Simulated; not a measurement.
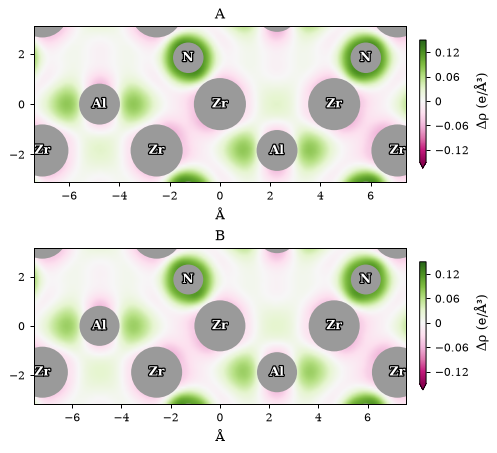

Zr₂AlN: deformation density on the (110) plane of the conventional cell at two volumes, with the same fractional coordinates and one colour scale. Grey discs cover the cores. Panel A has 94 % of the volume of panel B.

Space group P6_3/mmc. The cell comes from a database of computed structures, not from a measurement.

Theory: DFT PBE, scalar-relativistic, plane waves, PAW.

What changes between the database cell and the scaled one?

From B to A, Al–Zr goes from 2.99 to 2.93 Å, and Δρ at its midpoint stays at +0.019 e/Å³.
The pressure is −1.4 GPa in B and 9.3 GPa in A.
Bader charges in B: Zr +1.35, Al −0.83 and N −1.87 e; in A: Zr +1.33, Al −0.82 and N −1.85 e.
The rearranged charge is 0.20 e an atom in B and 0.20 e in A.
The scaled cell isn't relaxed: forces reach 0.3 eV/Å.

Run times: 44 s (base cell) and 44 s (scaled cell), on 2 threads of Arm Neoverse N1, with other jobs on the host.
